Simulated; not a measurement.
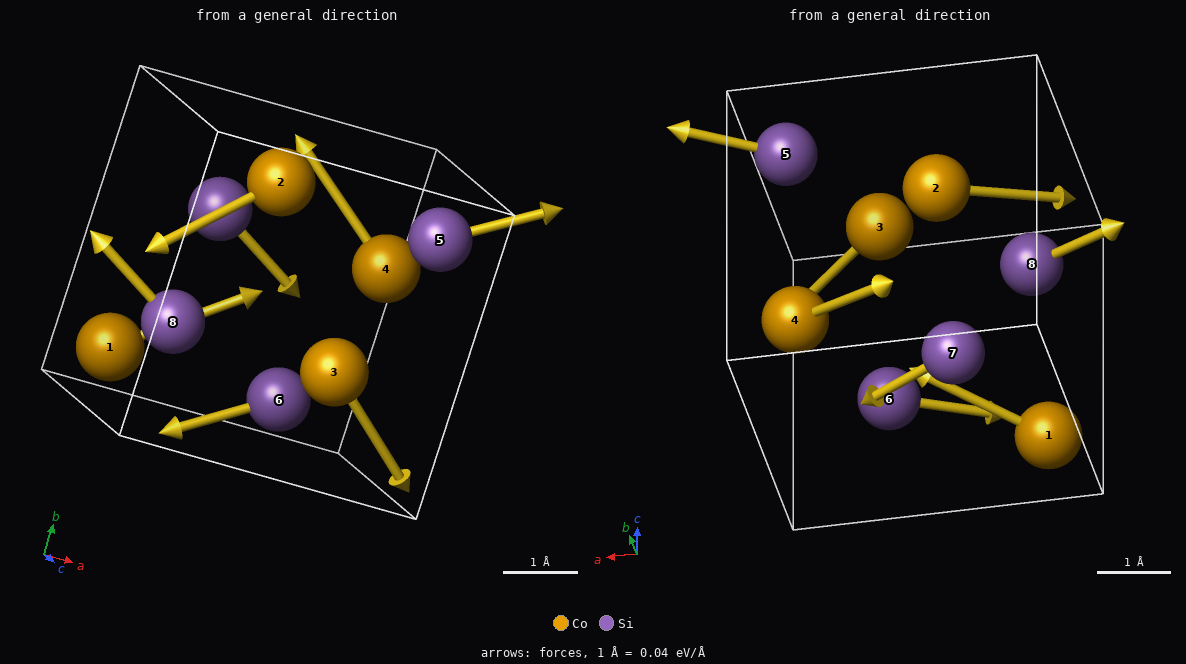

Figure: spheres-only view from two general directions. The parallelepiped is the simulation cell. The arrows are the computed forces on the atoms.

System: CoSi. Level of theory: DFT PBE, scalar-relativistic, plane waves, PAW. Settings were a basis cut at 420 eV, k-points on a 10×10×10 grid, Gaussian smearing of 0.15 eV, no spin polarisation (a spin-restricted run, not always the ground state).

Question: Is this an equilibrium geometry?

Answer: No. The atoms still feel forces of up to about 0.071 eV/Å, above a usual threshold of 0.01 to 0.03 eV/Å.

Question: Name the atom under the greatest force.

Answer: All Co atoms, about 0.071 eV/Å.

Question: On average, how strongly is each element pushed?

Answer: Mean magnitudes: about Co 0.071 eV/Å, Si 0.053 eV/Å.

The starting point was a structure as deposited in the Crystallography Open Database. The cell was then strained or its atoms displaced on purpose. An electronic-structure calculation with the program was run on it.

The PBE single point behind this (8 atoms in its input) took 33 s (wall time) on 2 threads of Intel Xeon at 2.7 GHz, with a peak memory of 0.87 GiB. The host was shared with other jobs. The program was a development build.
